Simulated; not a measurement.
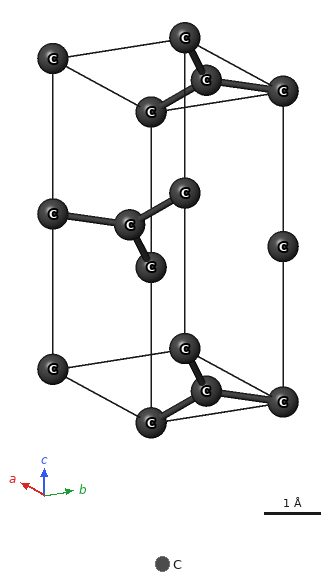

Phonons of a crystal of C, space group P6₃/mmc (No. 194), at the zone centre. The picture is a ball-and-stick view of the cell of the calculation, seen from a free direction.

Method: DFT PBE+D3(BJ), scalar-relativistic, plane waves, PAW.

The input:
```yaml
crystal:
  lattice:
    - [2.4649796655, 0.0, 0.0]
    - [-1.2324898327, 2.1347350101, 0.0]
    - [0.0, 0.0, 6.7384326307]
  atoms:
    - { symbol: C, position: [0.0, 0.0, 0.0025] }
    - { symbol: C, position: [0.0, 0.0, 0.5025] }
    - { symbol: C, position: [0.3333333333, 0.6666666667, 0.0025] }
    - { symbol: C, position: [0.6666666667, 0.3333333333, 0.5025] }
basis:
  ecutwfc: 420
kpoints:
  mp_grid: { grid: [18, 18, 6] }
hamiltonian:
  xc: pbe
  dispersion: d3bj
scf:
  occupations: { method: fermi_dirac, width: 0.15 }
output:
  eigenvalues: true
phonons:
  method: dfpt
  eigenvectors: true
  qmesh: [6, 6, 2]
  temperatures: { t_max: 1000, t_step: 100 }
  qpath:
    path:
      - [[0.0, 0.0, 0.0], [0.5, 0.0, 0.0], [0.33333333, 0.33333333, 0.0], [0.0, 0.0, 0.0], [0.0, 0.0, 0.5], [0.5, 0.0, 0.5], [0.33333333, 0.33333333, 0.5], [0.0, 0.0, 0.5]]
      - [[0.5, 0.0, 0.5], [0.5, 0.0, 0.0]]
      - [[0.33333333, 0.33333333, 0.5], [0.33333333, 0.33333333, 0.0]]
    npoints: 8
```

Run as
```bash
dft run input.yaml --threads 2 --pin off --max-ram 7168MiB --backend cpu --events-out ev --progress --plain --runs-dir out
```

The frequencies depend somewhat on the k-mesh and the smearing.

Question: Give the spectrum at this point.

Answer: The calculation's cell holds 4 atoms, so there are 9 optical modes, in 6 levels. The optical modes span 2E₂g + 2B₁g + A₂u + E₁u. No level is unstable.

```csv
level,symmetry,frequency (cm⁻¹),activity
1,E₂g,38,Raman-active
2,B₁g,120,silent
3,B₁g,866,silent
4,A₂u,871,infrared-active
5,E₂g,1559,Raman-active
6,E₁u,1563,infrared-active
```

In this calculation the crystal has no gap, so free carriers would screen its infrared response.

The modes drawn as arrows (one member of each degenerate set):

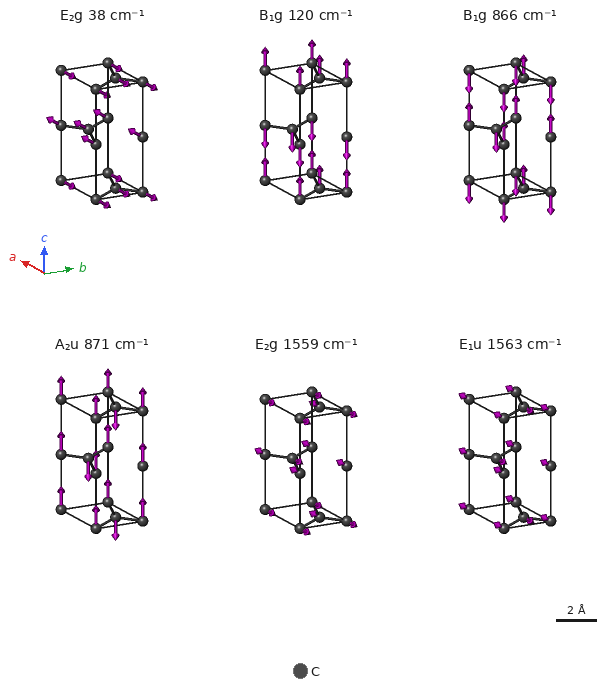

Run time: the PBE+D3(BJ) phonon run behind this took 34 min of wall time on 2 threads of Intel Xeon Platinum 8488C (Sapphire Rapids), with a peak memory of 2.3 GiB. The host was shared with other jobs. The program was a development build.
